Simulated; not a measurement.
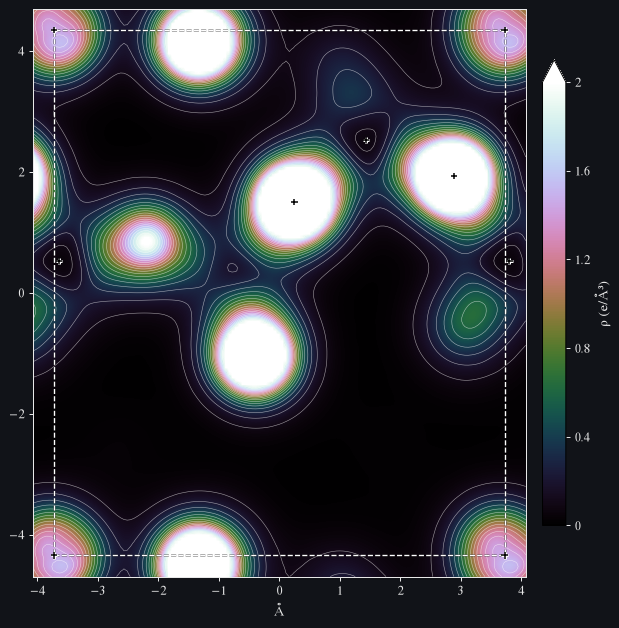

The valence pseudo-density on a plane through atoms (crosses mark nuclei in the plane).

The calculation used DFT PBE, scalar-relativistic, plane waves, PAW.

Candidates:
A. AlAs, a = 4.04 Å, b = 4.04 Å, c = 6.64 Å, α = 90.00°, β = 90.00°, γ = 120.00°. Space group P6₃mc; a structure from a database of computed crystals, not necessarily the ambient phase.
B. Sn11IrS24 (cell charge −1, with a compensating background) (cell with a defect), a = 10.07 Å, b = 10.07 Å, c = 10.07 Å, α = 79.10°, β = 79.10°, γ = 79.10°. The program warned that a starting moment wasn't kept; spin-polarised, but the moments vanished.
C. Si9CO18 (cell charge +2, with a compensating background) (cell with a defect), a = 7.45 Å, b = 7.45 Å, c = 7.45 Å, α = 71.35°, β = 71.35°, γ = 71.35°. 

Which system is this?

Answer. Candidate C: Si9CO18 on the (110) plane of the calculation cell, which holds Si, O and C. Si–O (1.59 Å): the density is about 1.3 e/Å³ at the midpoint. Si–O (1.61 Å): the density is about 1.3 e/Å³ at the midpoint.

Wall-clock times: PBE cell relaxation (4 atoms), 24 s on one thread of Arm Neoverse V2; PBE relaxation (2 runs, 28 to 36 atoms), 2.2 to 3.6 min each on 4 threads of Arm Neoverse V1. Each time covers all that its run computed. The hosts were shared, so the times are rough. The program was a development build.
